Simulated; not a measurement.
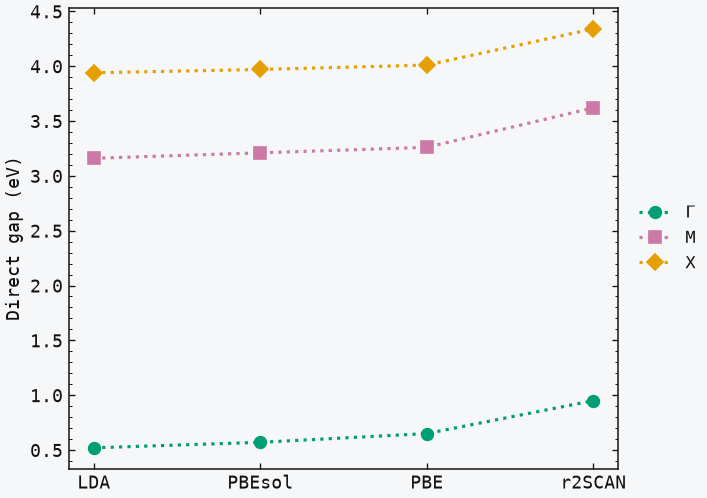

Direct gap at each named k point, by several methods on one cell of WO3, space group P4/nmm, 8 atoms in the cell; a = 5.303 Å, c = 3.935 Å (tetragonal axes). All runs are without spin-orbit coupling and carry no moments. The cell is at 8 GPa in PBE.

```
method  program  Γ (eV)  M (eV)  X (eV)
   LDA  unnamed    0.52    3.16    3.94
PBEsol  unnamed    0.57    3.21    3.97
   PBE  unnamed    0.65    3.26    4.01
r2SCAN  unnamed    0.95    3.62    4.34
```

Estimate the HSE06 values. It was run as: HSE06, built-in PAW, 4×4×6 k mesh, 420 eV cutoff, Fermi-Dirac smearing of 0.05 eV.

Exact exchange opens the gap over the semilocal values shown, the highest of which is 0.95 eV (r2SCAN) at Γ. HSE06 gives 1.76 eV at Γ, 4.58 eV at M and 5.36 eV at X, which is +1.11 eV from PBE at Γ.

Does HSE06 open these direct gaps by one amount over PBE?

The shifts are +1.11 eV at Γ, +1.32 eV at M and +1.35 eV at X: a spread of 0.24 eV on a mean of 1.26 eV, so one shift describes them only roughly.

How do the methods rank at Γ?

From low to high: LDA 0.52, PBEsol 0.57, PBE 0.65, r2SCAN 0.95, HSE06 1.76 eV.

Settings. LDA: built-in PAW, 4×4×5 k mesh, 420 eV cutoff, Fermi-Dirac smearing of 0.05 eV. PBEsol: built-in PAW, 4×4×5 k mesh, 420 eV cutoff, Fermi-Dirac smearing of 0.05 eV. PBE: built-in PAW, 4×4×5 k mesh, 420 eV cutoff, Fermi-Dirac smearing of 0.05 eV. r2SCAN: built-in PAW, 4×4×5 k mesh, 500 eV cutoff, Fermi-Dirac smearing of 0.05 eV.

These are five of the 7 methods that were run on this cell. The cell was measured hot, at 1200 K. Spin-orbit coupling is left out, which matters for W. The usual form of WO3 is monoclinic. LDA, PBEsol, r2SCAN and HSE06: the PAW data sets were made with another functional. LDA, GGA and most meta-GGA functionals understate gaps.

Wall-clock times with 8 atoms in the input: PBE band structure, 5.3 s on 4 threads; LDA band structure, 5.3 s on 4 threads; PBEsol band structure, 6.4 s on 4 threads; r2SCAN band structure, 12 s on 4 threads; HSE06 band structure, 1.8 min on one NVIDIA H100 GPU, with 2 threads. They ran on 2 to 4 threads of various AMD EPYC and Arm Neoverse processors, plus one NVIDIA H100 GPU for one of the runs. This isn't a like-for-like benchmark. The hosts were shared, so the times are rough. The program was a development build.
